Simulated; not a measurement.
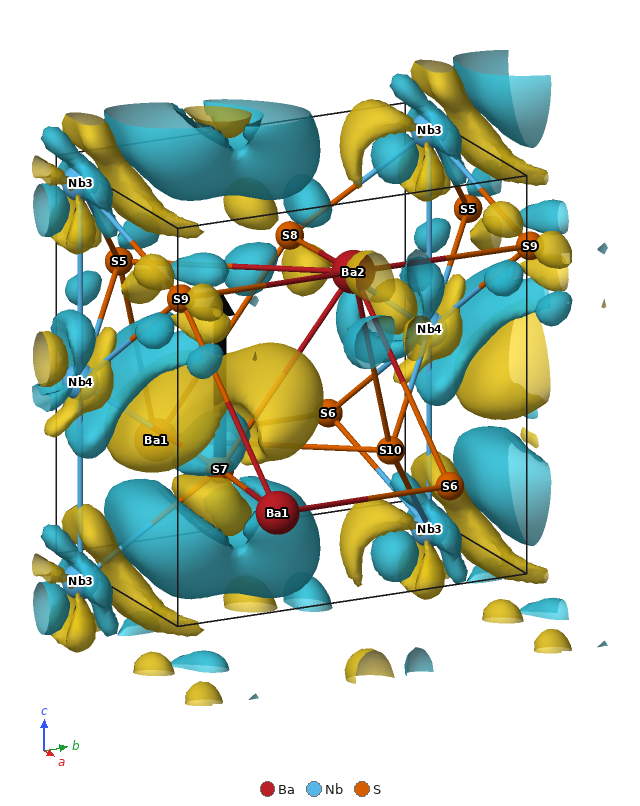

Figure. BaNbS₃. S7 was moved by 0.10 Å along [0 0 1] in the axes of the cell drawn (arrow, not to scale). Change of the density less the rigid motion of the neutral atom's own density: yellow surfaces at +0.002 and cyan ones at −0.002 e/Å³, in the cell of the calculation (origin moved) seen slightly off an axis.

Space group P6_3/mmc. The cell comes from a database of computed structures, not from a measurement.

Computed with DFT PBE, scalar-relativistic, plane waves, PAW.

The plotted fields are those of the smooth pseudo-waves, so they aren't physical inside the PAW spheres.

Input file:

```
crystal:
  lattice:
    - [6.9526556348, 0.0, 0.0]
    - [-3.4763278174, 6.0211764035, 0.0]
    - [0.0, 0.0, 5.73582701]
  atoms:
    - { symbol: Ba, position: [0.66666667, 0.33333333, 0.25] }
    - { symbol: Ba, position: [0.33333333, 0.66666667, 0.75] }
    - { symbol: Nb, position: [0.0, 0.0, 0.0] }
    - { symbol: Nb, position: [0.0, 0.0, 0.5] }
    - { symbol: S, position: [0.82962653, 0.17037347, 0.75] }
    - { symbol: S, position: [0.65925306, 0.82962653, 0.25] }
    - { symbol: S, position: [0.17037347, 0.34074694, 0.2674342775] }
    - { symbol: S, position: [0.82962653, 0.65925306, 0.75] }
    - { symbol: S, position: [0.34074694, 0.17037347, 0.75] }
    - { symbol: S, position: [0.17037347, 0.82962653, 0.25] }
basis:
  ecutwfc: 420
  fft_grid_basis: typed
kpoints:
  mp_grid: { grid: [6, 6, 6] }
hamiltonian:
  xc: pbe
  pseudopotentials: { kind: paw }
scf:
  occupations: { method: gaussian, width: 0.05 }
output:
  forces: true
  stress: true
  eigenvalues: true
  bader: true
  write_density: true
  volumetric_format: npy
```

Launched as:

```sh
dft run input.yaml --threads 2 --pin off --max-ram 4096MiB --backend cpu --events-out ev --progress --plain --runs-dir out
```

The picture shows the cell of the calculation (origin moved) (a = 6.95 Å, b = 6.95 Å, c = 5.74 Å, α = 90.00°, β = 90.00°, γ = 120.00°).

Question: How do the electrons respond beyond following the atom?

Answer: About 0.09 e is rearranged in the cell. Outside the cores the largest gain, 0.03 e/Å³, lies 1.1 Å from a sulfur nucleus and 1.4 Å from a niobium one, and the largest loss, 0.02 e/Å³, lies 1.3 Å from a sulfur nucleus and 1.4 Å from a niobium one.

Question: What restoring force does the calculation give for this move?

Answer: The force on it changes by 0.52 eV/Å along the move, against it: a stiffness of about 5.2 eV/Å² for this sublattice shift.

Of two timed runs behind this (inputs of 10 atoms), the shorter took 85 s of wall time and the longer 2.2 min, on 2 threads of Arm Neoverse N1. The hosts were shared with other jobs. The program was a development build.
